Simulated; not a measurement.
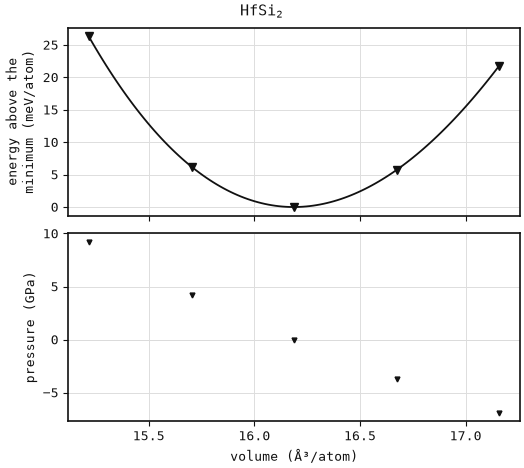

**Figure.** Energy above the minimum and pressure against volume for HfSi₂, space group Cmcm (No. 63).

A third-order Birch–Murnaghan fit gives V0 = 16.19 Å³/atom, B0 = 131 GPa and B′ = 3.8. The energy above the minimum is 26.3 meV/atom at volume 15.217 Å³/atom and 21.8 meV/atom at 17.160 Å³/atom; the lowest computed point is at volume 16.188 Å³/atom (0.0 meV/atom), and no other minimum shows. The pressure falls from 9.20 GPa at volume 15.217 Å³/atom to −6.88 GPa at 17.160 Å³/atom, and changes sign near 16.19 Å³/atom. The solid is metallic at every point.

How it was computed, with an electronic-structure code: third-order Birch-Murnaghan fit to density functional energies at scaled volumes of the given relaxed cell, shape and atoms relaxed at each volume (as far as symmetry leaves them free); energies count from the fitted minimum; plane waves with PAW datasets, Γ-centred k mesh. Level: r2SCAN, no spin polarisation.

wave cutoff 500 eV; k mesh 10×10×10; occupations Gaussian; smearing width 0.1 eV.

Cell as given: a = 7.519 Å, b = 7.519 Å, c = 3.642 Å, α = 90.00°, β = 90.00°, γ = 151.86°; 6 atoms.

Wall time of the runs with 6 atoms in the input, where recorded: r2SCAN cell relaxation, 4.6 min; r2SCAN fixed-volume relaxation (4 runs), 5.3 to 5.8 min each. They ran on 2 threads of Arm Neoverse V1. Each time covers all that its run computed. The hosts were shared, and the program was a development build.
